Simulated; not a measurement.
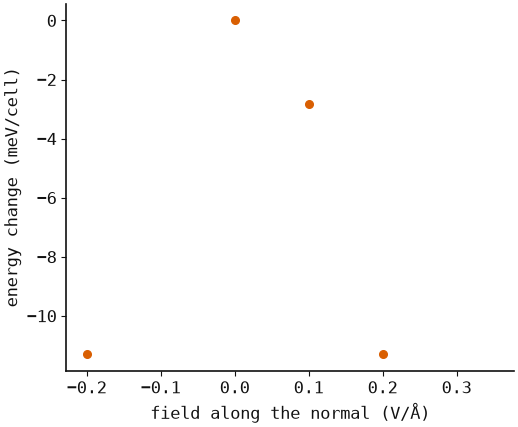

Plotted: energy change against field along the normal for InSe (a slab or sheet, periodic in two directions).

Starting cell:
```xyz
4
Lattice="4.0266 0.0000 0.0000 -2.0133 3.4872 0.0000 0.0000 0.0000 36.7226" Properties=species:S:1:pos:R:3 pbc="T T T"
Se    0.0000    2.3248   15.6685
In    0.0000    0.0000   16.9640
In    0.0000    0.0000   19.7586
Se    0.0000    2.3248   21.0540
```

Computed with an electronic-structure code: a free-standing sheet in an external electric field along +c, atoms held, the sheet is isolated along c, plane waves with PAW datasets, Γ-centred k mesh. Level: PBE with D3(BJ), no spin polarisation.

- wave cutoff: 420 eV
- k mesh: 12×12×1
- occupations: Gaussian
- smearing width: 0.02 eV
- cell kind: slab
- boundary: isolated

The point at field along the normal 0.35 V/Å is left out of the plot. What does the calculation give there?

```tsv
field along the normal (V/Å)	energy change (meV/cell)
0.35	-34.60
```

Note: xc potential rough in thin density.

Run times: 4 timed runs behind this (PBE+D3(BJ) single point; inputs of 4 atoms) took 29 to 33 s of wall time each, on 2 threads of Intel Xeon Platinum 8259CL (Skylake/Cascade Lake). The hosts were shared, and the program was a development build.
